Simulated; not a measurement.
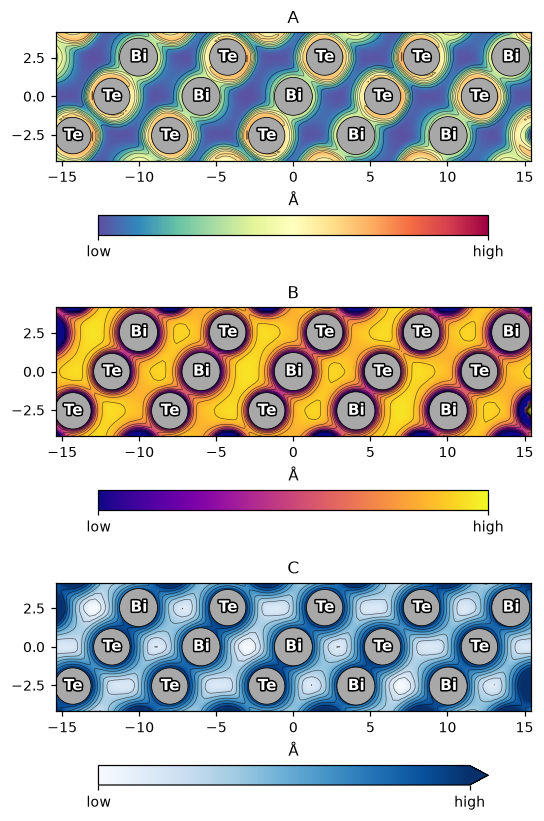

Bi$_{2}$Te$_{3}$: 3 fields on the (110) plane of the conventional cell, with unlabelled colour scales. Grey discs cover the atomic cores.

Space group R-3m.

Theory: Kohn-Sham DFT of a periodic cell, BLYP with D3(BJ), built-in PAW.

Which field does each panel show? The fields are: electron localisation function, electrostatic potential energy of an electron and valence pseudo-density.

Answer. Panel A: electron localisation function. Panel B: electrostatic potential energy of an electron (low next to the atoms, rising into the space between them). Panel C: valence pseudo-density. From the grid: Bi–Te (3.08 Å): the density is about 0.28 e/Å³ at the midpoint; the ELF peaks at about 0.65 in the valence shell of Te, 1.3 Å from its nucleus, and drops to about 0.35 between the two atoms. Bi–Te (3.25 Å): the density is about 0.2 e/Å³ at the midpoint; the ELF peaks at about 0.65 in the valence shell of Te, 1.3 Å from its nucleus, and drops to about 0.30 between the two atoms.

Time and hardware: the BLYP+D3(BJ) cell relaxation behind this (5 atoms in its input) took 2 min of wall time on 2 threads of Intel Xeon at 2.5 GHz (Skylake/Cascade Lake), with a peak memory of 0.65 GiB. The host was shared, and the program was a development build.
